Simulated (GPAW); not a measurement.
System: GeAs.

Input

```
from ase.dft.bandgap import bandgap
from ase.io import read, write
from ase.units import Bohr, GPa
from gpaw import GPAW, PW, setup_paths
from gpaw.elf import elf_from_dft_calculation

setup_paths.insert(0, '.')

atoms = read('GeAs.cif')

calc = GPAW(mode=PW(510),
            xc='PBEsol',
            kpts={'size': (5, 5, 5), 'gamma': True},
            occupations={'name': 'fermi-dirac', 'width': 0.01},
            nbands=12,
            convergence={'density': 1e-05, 'energy': 1e-05},
            maxiter=150,
            txt='gpaw.txt')
atoms.calc = calc
energy = atoms.get_potential_energy()
forces = atoms.get_forces()
stress = atoms.get_stress()
calc.write('gs.gpw')
write('result.traj', atoms)
print(f'Energy: {energy:.6f} eV')
print('Forces (eV/A):')
print(forces.round(4))
print('Stress (GPa):', (stress / GPa).round(3))
print('Fermi level:', round(calc.get_fermi_level(), 4), 'eV')
print(f'Gap: {bandgap(calc)[0]:.4f} eV, direct: {bandgap(calc, direct=True)[0]:.4f} eV')

# fields on the real-space grid
write('density.cube', atoms, data=calc.get_pseudo_density() * Bohr**3)
write('potential.cube', atoms, data=calc.get_electrostatic_potential())
write('elf.cube', atoms, data=elf_from_dft_calculation(calc).data)
```

Command:

```sh
gpaw-setup -f PBEsol As Ge
OMP_NUM_THREADS=1 python run.py
```

Below, planes, directions and counts refer to the conventional cell (a = 3.73 Å, b = 3.73 Å, c = 6.06 Å, α = 90.00°, β = 90.00°, γ = 90.00°).

Space group I4mm; a structure from a database of computed crystals, not necessarily the ambient phase; computed pressure about −4 GPa in this cell.

Theory: GPAW Kohn-Sham DFT of a periodic cell, PBEsol, PAW data sets made by gpaw-setup for the functional in GPAW 26.7.0.

Q: Predict the valence pseudo-density and electron localisation function between the atoms.

A: Ge–As (2.53 Å): ρ at the midpoint is about 0.47 e/Å³; the ELF peaks at about 0.75 between the atoms.

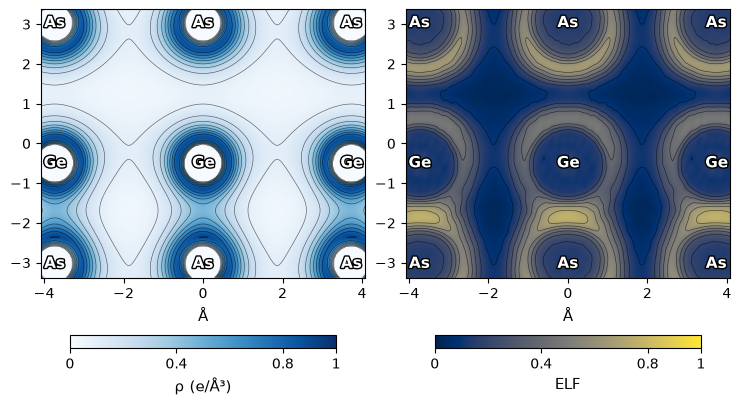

Computed valence pseudo-density and electron localisation function on the (100) plane of the conventional cell, in this order. 

Timing: a run of the GPAW calculation behind this (2 atoms in its input) needed 7.2 s on one thread of Arm Neoverse V2. The host was shared, so the time is rough.
